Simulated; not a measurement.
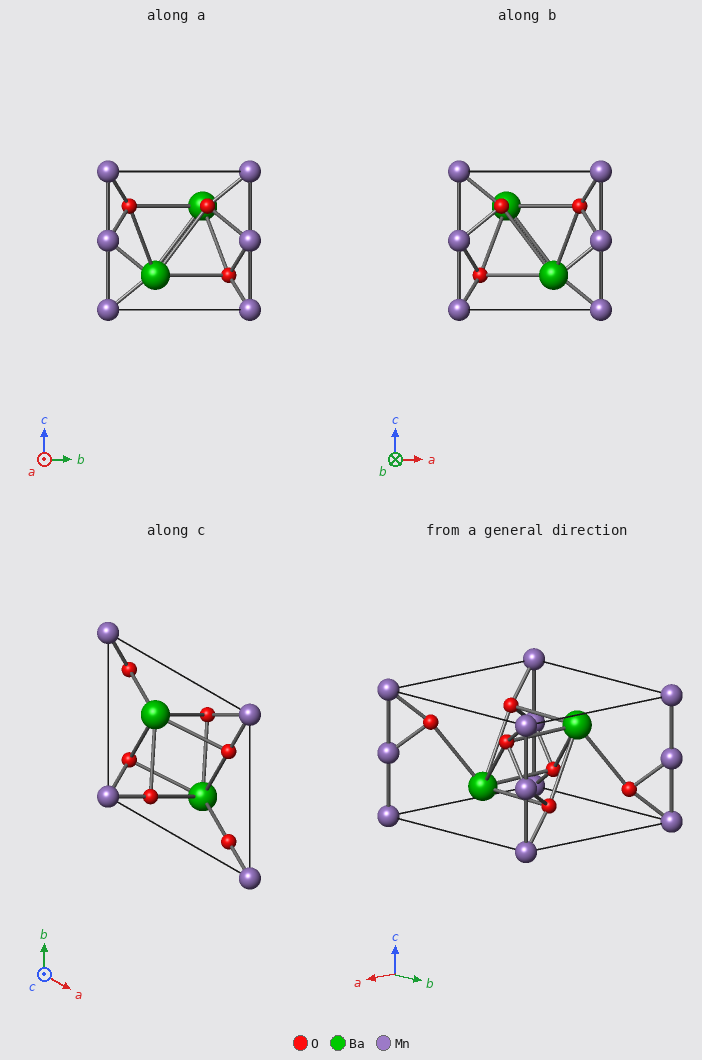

Ball-and-stick model, viewed along the a axis, along the b axis, along the c axis and from a general direction. The conventional unit cell is outlined; an atom on or near a face, edge or corner is repeated at each equivalent position.

Unit-cell dimensions: a = 5.65 Å, b = 5.65 Å, c = 4.77 Å, α = 90.00°, β = 90.00°, γ = 120.00°.

Question: Which formula follows from counting the atoms?

Answer: BaMnO₃. The cell holds 2 Ba, 2 Mn, 6 O, counting shared atoms by their share.

Question: What is the Hermann-Mauguin symbol of the space group?

Answer: P6_3/mmc (No. 194), with O on 6h, Ba on 2d and Mn on 2a.

Question: What extended units do the bonds make?

Answer: With all bonds counted the structure is a three-dimensional framework. Leaving out the bonds to Ba, what remains is MnO3 chains along [001].

What is drawn is a structure as deposited in the Crystallography Open Database, scaled to 97.4 % of the listed volume; it hasn't been relaxed. It was run through an electronic-structure code as a DFT input.

At this level of theory the cell isn't at rest (compressed, at 12 GPa and force components up to 1.0 eV/Å), so its distances can differ from those at equilibrium, the more so the softer the solid.

Run time: the run behind this (20 atoms in its input) took 58 s of wall time on 4 threads (processor not recorded). The program was a development build.
